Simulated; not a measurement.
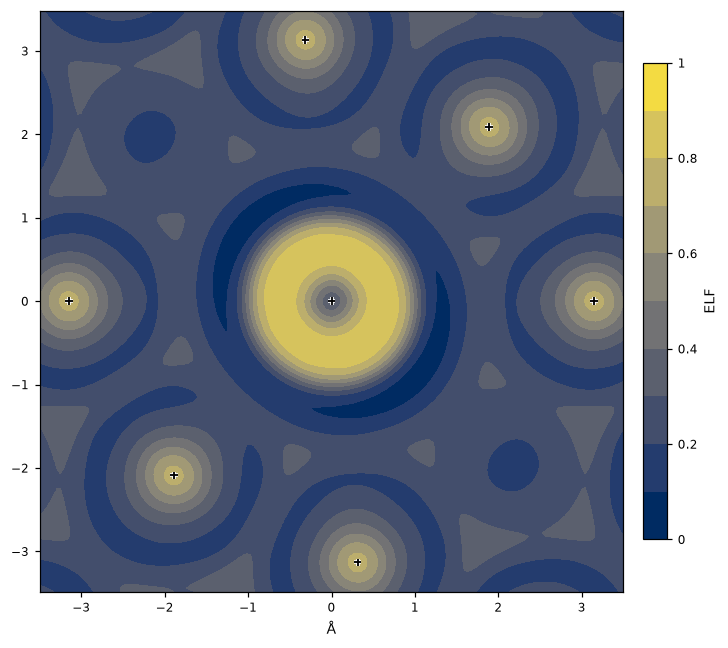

The ELF on a plane through atoms (crosses mark nuclei in the plane).

Level of theory: DFT, PBE, PAW with the program's default frozen-core files, scalar-relativistic.

Candidates:
A. YNi₅, a = 4.88 Å, b = 4.88 Å, c = 3.98 Å, α = 90.00°, β = 90.00°, γ = 120.00°. Space group P6/mmm; the program warned that a starting moment wasn't kept; spin-polarised.
B. Tb, a = 4.02 Å, b = 4.02 Å, c = 4.02 Å, α = 90.00°, β = 90.00°, γ = 90.00°. Space group Im-3m; computed without spin polarisation; no Hubbard U on the f states and no spin–orbit coupling.

**Which system is this?**

Candidate A: YNi₅ on the (111) plane of the conventional cell, which holds Y and Ni. Ni–Ni (2.44 Å): the ELF is about 0.25 at the midpoint: no shared electron pair shows on this line. Y–Ni (2.82 Å): the ELF is about 0.15 at the midpoint (no localised pair shows between them).

Of two timed runs behind this (inputs of 2 to 6 atoms), the shorter took 2.3 s of wall time and the longer 74 s, on 1 to 3 threads of Intel Xeon 6975P-C (Granite Rapids) or Intel Xeon at 2.5 GHz (Skylake/Cascade Lake). The hosts were shared with other jobs. The program was a development build.
